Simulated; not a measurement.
Input file:

```
crystal:
  lattice:
    - [1.965109438, 1.134556463, 6.4172648725]
    - [-1.965109438, 1.134556463, 6.4172648725]
    - [0.0, -2.2691129261, 6.4172648725]
  atoms:
    - { symbol: Ga, position: [0.9858717614, 0.9858717614, 1.0172350152] }
    - { symbol: Ga, position: [0.4908071014, 0.4908071014, 0.5221703552] }
    - { symbol: P, position: [0.62501978, 0.62501978, 0.62501978] }
    - { symbol: As, position: [0.12493347, 0.12493347, 0.12493347] }
basis:
  ecutwfc: 420
kpoints:
  mp_grid: { grid: [12, 12, 12] }
hamiltonian:
  xc: pbesol
scf:
  occupations: { method: gaussian, width: 0.05 }
output:
  forces: true
  stress: true
  eigenvalues: true
  write_density: true
  write_potential: true
  elf: true
  volumetric_format: npy
```

Launched as:

```sh
dft run input.yaml --threads 1 --pin off --max-ram 2560MiB --backend cpu --events-out ev --progress --plain --runs-dir out
```

Below, planes, directions and counts refer to the conventional cell (a = 6.81 Å, b = 3.93 Å, c = 6.81 Å, α = 90.00°, β = 109.47°, γ = 90.00°).

Space group Cm; a structure from a database of computed crystals, not necessarily the ambient phase; changed on purpose from its base cell (all Ga atoms moved +0.075 Å, as atom 1 towards its neighbour atom 3 (P) at 2.391 A); not relaxed (largest force 0.8 eV/Å).

Method: DFT PBEsol, scalar-relativistic, plane waves, PAW.

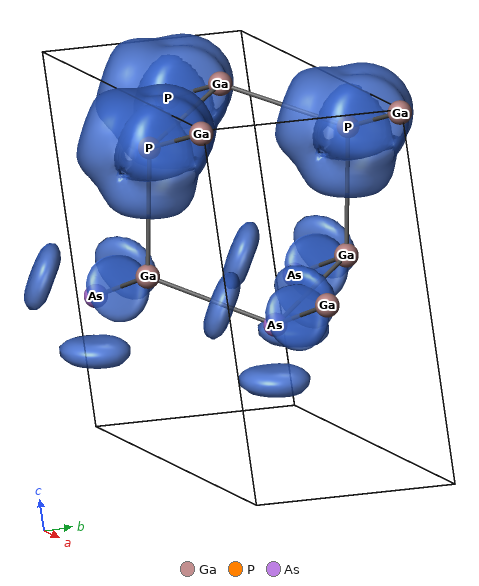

Ga$_{2}$AsP. Isosurface of the ELF at 0.7 (blue), seen slightly off an axis. Only the valence region is drawn (cores and ρ < 0.01 e/Å³ removed). Sticks mark near contacts.

What do the ELF domains correspond to?

Answer. At this value the surface marks out eight regions between bonded As–Ga atoms (shared pairs) and two regions on P in which the atom's valence shell and bonds are merged, counted in one cell of 8 atoms. Regions shared between cells count once. Along the contacts the grid gives the following. Ga–P (2.32 Å): the ELF peaks at about 0.90 in the valence shell of P, 0.8 Å from its nucleus, and is about 0.75 at the midpoint. Ga–As (2.35 Å): the ELF peaks at about 0.75 between the atoms, as expected for localised, covalent bonding.

Run time: the PBEsol single point behind this (4 atoms in its input) needed 5 min of wall time on one thread of Intel Xeon at 2.5 GHz (Skylake/Cascade Lake), with a peak memory of 1.1 GiB. The host was shared with other jobs. The program was a development build.
